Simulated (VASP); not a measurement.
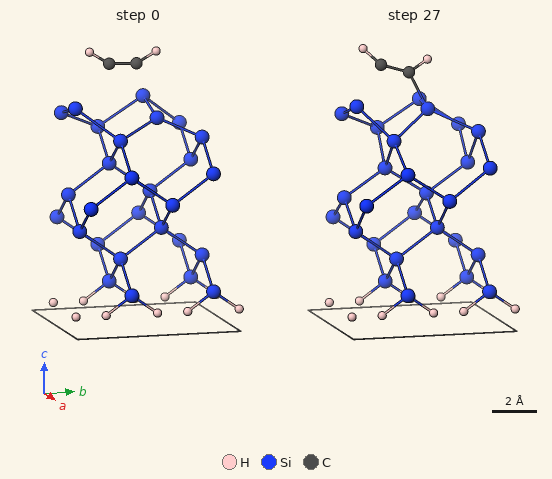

The structure of a slab of composition Si₁₄H₅C before (left) and after (right) a relaxation, at one scale.

Style: ball-and-stick. Shown: the cell of the calculation, outlined in the plane, without the vacuum (origin shifted), slightly off an axis.

The run lets the atoms move in a fixed cell. 20 atoms are held fixed.

Computed with VASP 6.6.1, Kohn-Sham DFT of a periodic cell, rev-vdW-DF2, VASP PAW PBE potentials, recommended.

Input file:
```
  PREC = Normal
  ENCUT = 450
  EDIFF = 1E-6
  ISMEAR = 0
  SIGMA = 0.05
  LREAL = Auto
  LASPH = T
  NELM = 80
  ALGO = Normal
  ISIF = 2
  LWAVE = F
  LCHARG = F
  LDIPOL = T
  IDIPOL = 3
  DIPOL = 0.5 0.5 0.455
  GGA = MK
  LUSE_VDW = T
  AGGAC = 0.0
  PARAM1 = 0.1234
  PARAM2 = 0.711357
  ZAB_VDW = -1.8867
  IBRION = 2
  NSW = 90
  EDIFFG = -0.03
  KPAR = 4
  NCORE = 2
```

Launched with:
```bash
cat potpaw_PBE.64/H/POTCAR potpaw_PBE.64/Si/POTCAR potpaw_PBE.64/C/POTCAR > POTCAR
mpirun -np 8 vasp_std > vasp.out
```

### Summarise the run.

The run was cut off at its time limit before the relaxation converged, so the last structure is only a point on the way. After 27 geometry steps the energy has fallen by 1.224 eV per cell of the calculation. The largest force component goes from 1.4 to 1.5 eV/Å. The largest moves, 0.53 Å, are those of Si and C atoms. By element the largest moves are C 0.53 Å, Si 0.52 Å, H 0.45 Å. The cell stays as it was. Some distances before and after: C–Si 2.668 → 1.881 Å, C–Si 2.884 → 2.411 Å, C–Si 2.374 → 2.761 Å, Si–Si 2.237 → 2.533 Å. New near contacts form: C–Si (2.67 → 1.88 Å). Bond angles that change, for instance: H–C–C 148.6° → 130.3°, Si–Si–Si 109.8° → 95.8°, Si–Si–Si 95.6° → 108.2°.

Run time: the rev-vdW-DF2 relaxation behind this (40 atoms in its input) was stopped at its time limit after 2.8 h of wall time on 8 MPI ranks of Intel Xeon Platinum 8259CL (Skylake/Cascade Lake). The host was shared, so the time is rough.
